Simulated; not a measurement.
System: AlNi₂, space group P-3m1 (No. 164).

The cell holds 6 atoms.

How it was computed, with an electronic-structure code: volume and cell lengths of one structure relaxed by several density functionals; plane waves with PAW datasets, Γ-centred k mesh. All runs: no spin polarisation.

- occupations: Gaussian
- smearing width: 0.1 eV

The space group named is that of the starting cell.

Describe the result: the volume by functional. The cases: PBE+D3(BJ); PBE; PBEsol.

PBEsol gives 11.188 Å³/atom, PBE+D3(BJ) 11.199 Å³/atom and PBE 11.619 Å³/atom.

```
functional  volume (Å³/atom)
PBE+D3(BJ)            11.199
       PBE            11.619
    PBEsol            11.188
```

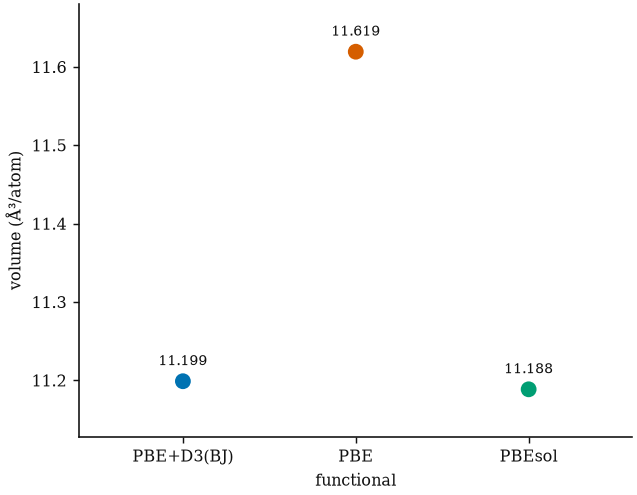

Keep in mind: no spin polarisation, a magnetic state may lie lower.

Timing: 3 of the runs behind this (inputs of 6 atoms) took 2.1 to 3.3 min of wall time each, on one thread of AMD EPYC (Zen 3) or AMD EPYC 7R43 (Zen 3). The hosts were shared with other jobs. The program was a development build.
